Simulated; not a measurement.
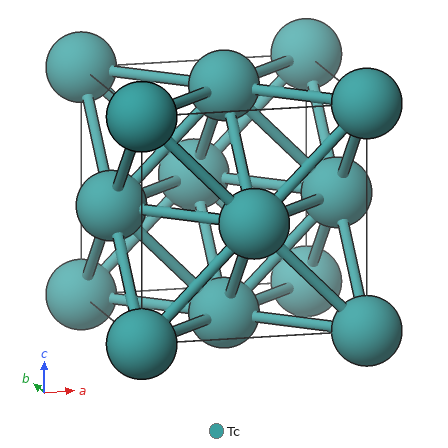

System: Tc, space group Fm-3m (No. 225). The picture shows the conventional cell.

The given structure:
```
Tc
1.0
     0.00000    1.95000    1.95000
     1.95000    0.00000    1.95000
     1.95000    1.95000    0.00000
Tc
1
Cartesian
  0.0000 0.0000 0.0000
```

One of the inputs:
```
crystal:
  lattice:
    - [0.0, 1.9629142836, 1.9629142836]
    - [1.9629142836, 0.0, 1.9629142836]
    - [1.9629142836, 1.9629142836, 0.0]
  atoms:
    - { symbol: Tc, position: [0.0, 0.0, 0.0] }
kpoints:
  mp_grid: { grid: [18, 18, 18] }
  band_path:
    path:
      - [0.0, 0.0, 0.0]
      - [0.5, 0.0, 0.5]
      - [0.625, 0.25, 0.625]
      - [0.375, 0.375, 0.75]
      - [0.0, 0.0, 0.0]
      - [0.5, 0.5, 0.5]
      - [0.5, 0.25, 0.75]
      - [0.5, 0.0, 0.5]
    npoints: 5
scf:
  occupations: { method: fermi_dirac, width: 0.03 }
hamiltonian:
  xc: pbesol
  pseudopotentials: { kind: all_electron, lapw: { basis_error: 0.00025 } }
output:
  forces: true
  stress: true
  eigenvalues: true
```

Run as:
```bash
dft run input.yaml --threads 1 --pin off --max-ram 3072MiB --backend cpu --events-out ev --progress --plain --runs-dir out
```

Calculation: periodic Kohn-Sham DFT of a crystal at fixed atoms, scaled to the stated factor times the given cell; pressure positive in compression, energy less spherical unpolarised free atoms. Level: PBEsol.

- method: all-electron LAPW
- relativity: scalar
- k mesh: 18×18×18
- occupations: Fermi–Dirac
- smearing width: 0.03 eV
- basis error target: 0.25 (meV/atom)
- nucleus: Gaussian

V(given) is 14.83 Å³/atom.

Predict the energy less free atoms and pressure against V/V(given). The V/V(given) takes the values 0.96, 0.99, 1.02, 1.06.

The energy less free atoms rises from −12.0986 eV/atom at V/V(given) 0.96 to −11.9407 eV/atom at 1.06. The pressure falls from −3.6 GPa at V/V(given) 0.96 to −28.1 GPa at 1.06.

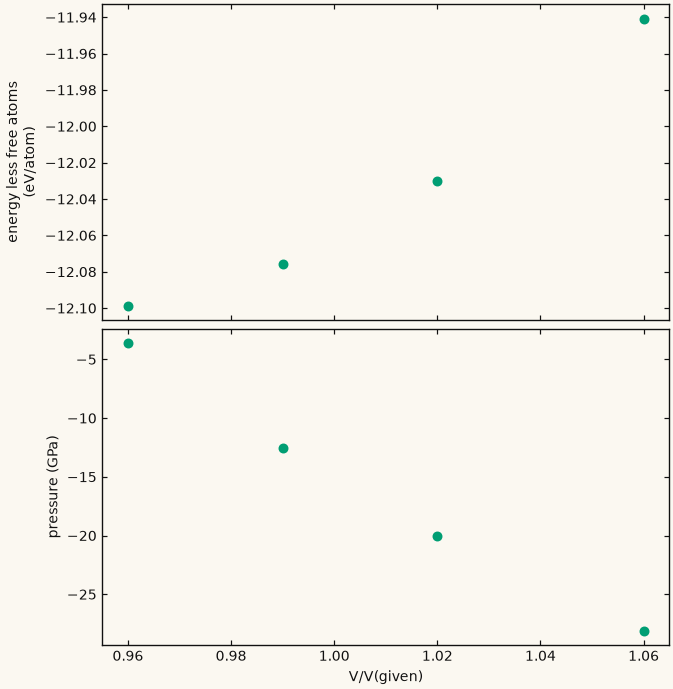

Caveats: the volumes run don't bracket the minimum of the energy, so any equilibrium value is extrapolated.

Time and hardware: 4 timed runs behind this took 11 s of wall time each, on one thread of Intel Xeon 6975P-C (Granite Rapids). The hosts were shared, and the program was a development build.
